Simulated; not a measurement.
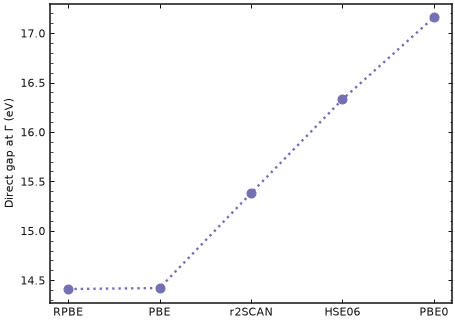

Direct gap at Γ, by several methods on one cell of rocksalt NaH, space group Fm-3m (No. 225), 2 atoms in the primitive cell, volume scaled by a factor 0.94; cubic a = 4.780 Å. All runs are without spin-orbit coupling and carry no moments. The smallest gap is indirect or lies off these points.

**How do the methods rank at Γ?**

From low to high: RPBE 14.41, PBE 14.42, r2SCAN 15.38, HSE06 16.33, PBE0 17.16 eV. Too close to rank are RPBE against PBE (different bases, potentials and cutoffs).

| method | program | Γ (eV) |
| --- | --- | --- |
| RPBE | LAPW | 14.41 |
| PBE | unnamed code | 14.42 |
| r2SCAN | unnamed code | 15.38 |
| HSE06 | unnamed code | 16.33 |
| PBE0 | unnamed code | 17.16 |

Settings. RPBE: RPBE with D4 dispersion, all-electron LAPW, 9×9×9 k mesh, Fermi-Dirac smearing of 0.02 eV. PBE: built-in PAW, 9×9×9 k mesh, 420 eV cutoff, Fermi-Dirac smearing of 0.05 eV. r2SCAN: built-in PAW, 9×9×9 k mesh, 500 eV cutoff, Fermi-Dirac smearing of 0.05 eV. HSE06: built-in PAW, 6×6×6 k mesh, 420 eV cutoff, Fermi-Dirac smearing of 0.05 eV. PBE0: built-in PAW, 6×6×6 k mesh, 420 eV cutoff, Fermi-Dirac smearing of 0.05 eV.

These are five of the 7 methods that were run on this cell. Runs that lie over 0.07 eV from the median of the programs for their method weren't drawn. The runs come from different bases and meshes, which adds differences of its own. LDA, GGA and most meta-GGA functionals understate gaps. r2SCAN, HSE06 and PBE0: the PAW data sets were made with another functional. PBE0: the k mesh is thin for exact exchange. Over all k points computed the smallest gap is 4.34 eV in RPBE, 4.13 eV in PBE, 4.73 eV in r2SCAN, 4.92 eV in HSE06 and 5.64 eV in PBE0, and a mesh with an odd division can miss a smaller one.

Wall times with 2 atoms in the input: PBE single point, 0.43 s on 2 threads; r2SCAN single point, 1.5 s on 2 threads; RPBE+D4 single point, 1.7 s on one thread; PBE0 single point, 6.9 s on one NVIDIA H100 GPU, with 2 threads; HSE06 single point, 15 s on one NVIDIA H100 GPU, with 2 threads. They ran on 1 to 2 threads of various AMD EPYC and Arm Neoverse processors, plus one NVIDIA H100 GPU for 2 of the runs. The times give a sense of scale, and aren't a controlled comparison. The hosts were shared, so the times are rough. The program was a development build.
